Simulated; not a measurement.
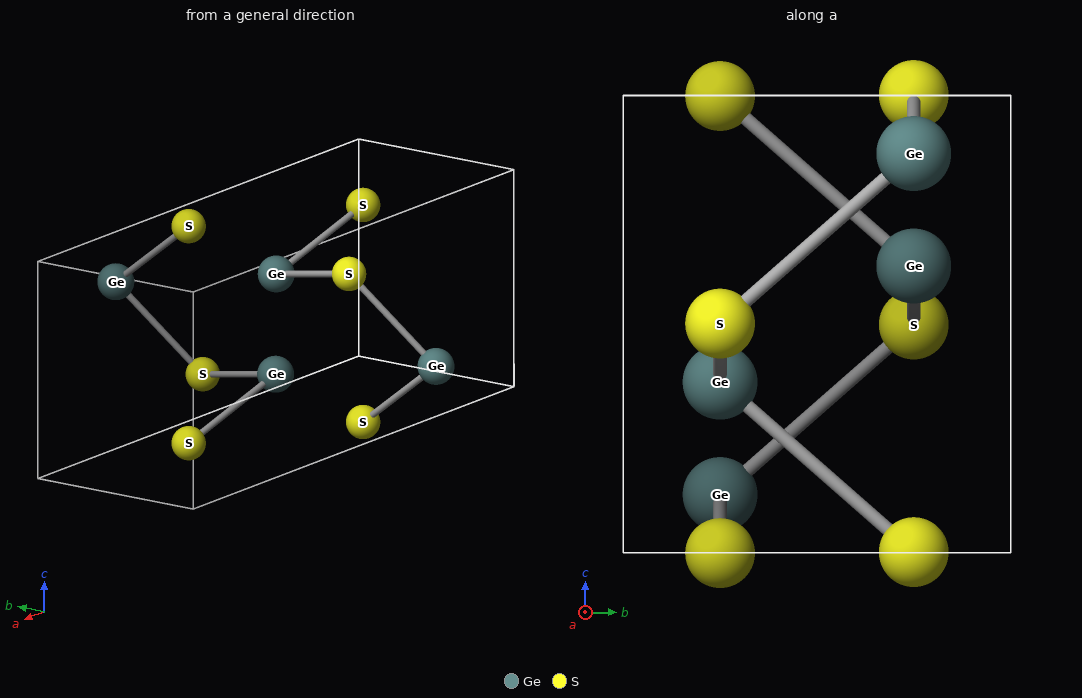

We look at a ball-and-stick model of the crystal from a general direction and along the a axis. The wireframe shows the conventional unit cell.

The bonds drawn are Ge–S up to 2.93 Å (cut-off distances).

**Determine the stoichiometry.**

GeS. The cell holds 4 Ge, 4 S, counting shared atoms by their share.

**Give the crystal system and centring.**

Primitive orthorhombic.

**Determine the space group.**

Pnma (No. 62), with Ge on 4c and S on 4c.

**What kind of network do the bonds form?**

The bonds build GeS layers parallel to (100).

The initial geometry was a structure as deposited in the Crystallography Open Database. Earlier steps of the study may have refined or changed the cell and positions. The program was used for an electronic-structure calculation on it.

The run behind this (8 atoms in its input) took 73 s (wall time) on one thread of Intel Xeon Platinum 8259CL (Skylake/Cascade Lake), with a peak memory of 0.92 GiB. The host was shared with other jobs. The program was a development build.
